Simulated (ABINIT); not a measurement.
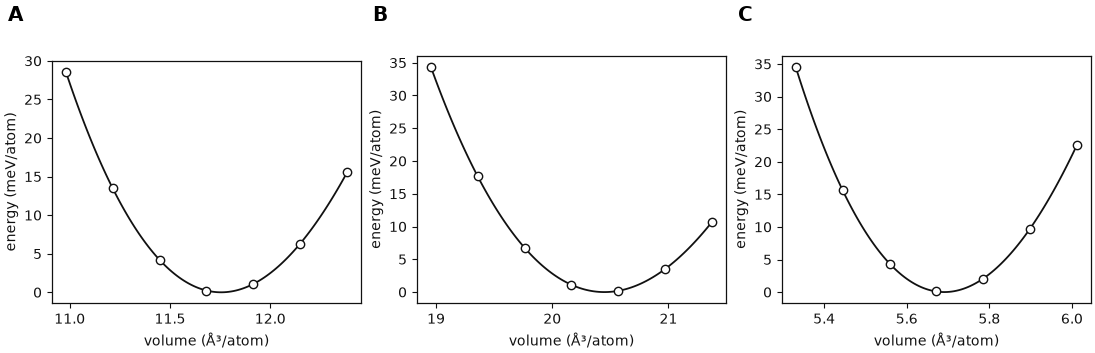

Each panel shows the energy against volume for one of these solids: BP, F-43m (No. 216); C, Fd-3m (No. 227); Si, Fd-3m (No. 227).

Computed with ABINIT 10.8.3: plane-wave DFT, no spin polarisation; energies at scaled volumes of the given cell, shape and fractions fixed, counted from the fit's minimum, third-order Birch-Murnaghan fit. Level: PBE.

> Match the panels to the solids.

A is BP (energy from 0.23 meV/atom to 28.57 meV/atom, V0 11.76 Å³/atom, B0 161 GPa); B is Si (energy from 0.19 meV/atom to 34.35 meV/atom, V0 20.45 Å³/atom, B0 88.4 GPa); C is C (energy from 0.19 meV/atom to 34.56 meV/atom, V0 5.691 Å³/atom, B0 437 GPa).

For BP, limits of the calculation: pressures at fixed basis lie under the slope of the energies.

For C, limits of the calculation: pressures at fixed basis lie under the slope of the energies.

For Si, limits of the calculation: pressures at fixed basis lie under the slope of the energies.

Run times: 3 timed runs behind this (PBE equation of state; inputs of 2 atoms) took 27 s to 1.9 min of wall time each, on one thread of Arm Neoverse V1 or Arm Neoverse V2. Launch command: `abinit run.abi > log 2>&1`. The hosts were shared with other jobs, which can slow a run.
